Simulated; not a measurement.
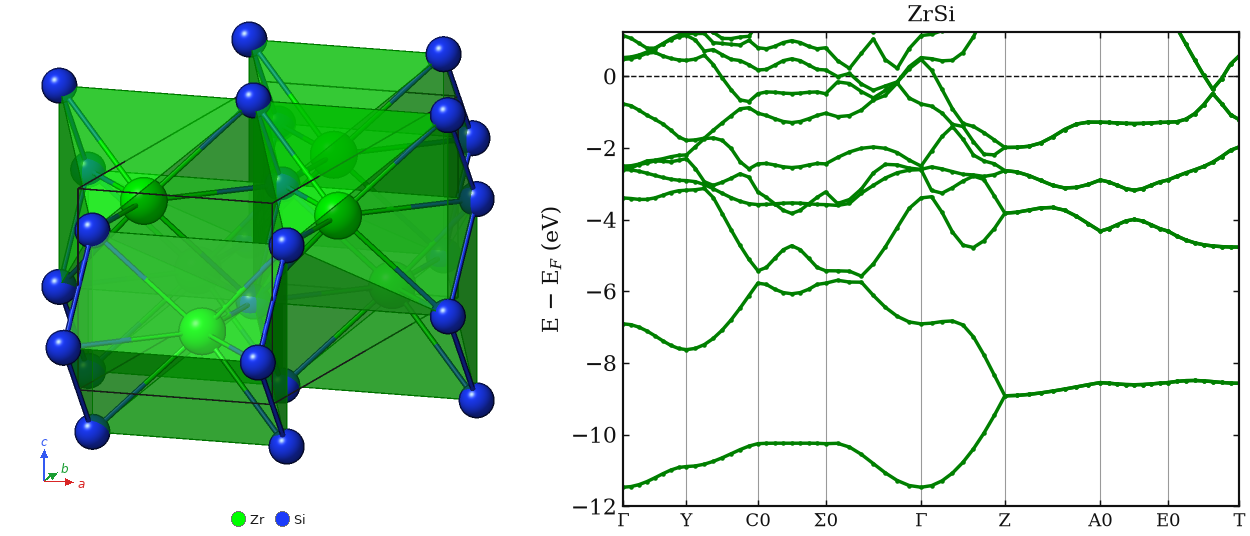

Band structure, beside the structure. Energies are counted from the Fermi level. The path runs straight from each named point to the next.

System: ZrSi, space group Cmcm (No. 63), 4 atoms in the cell; a = 5.30 Å, b = 5.30 Å, c = 3.75 Å, α = 90.00°, β = 90.00°, γ = 138.43°.

DFT, PBE, PAW with the program's default frozen-core files, scalar-relativistic, no spin polarisation, 9×9×9 k mesh, Fermi-Dirac smearing of 0.08 eV.

### Metal, semiconductor or insulator?

A metal: 3 bands cross the Fermi level along this path.

### On which lines of the path do bands cross the Fermi level?

Bands cross the Fermi level on Y–C0, Σ0–Γ, Γ–Z and E0–T, and not on Γ–Y, C0–Σ0, Z–A0 and A0–E0.

Timing: the run behind this (4 atoms in its input) took 51 s (wall time) on one thread (processor not recorded). The program was a development build.
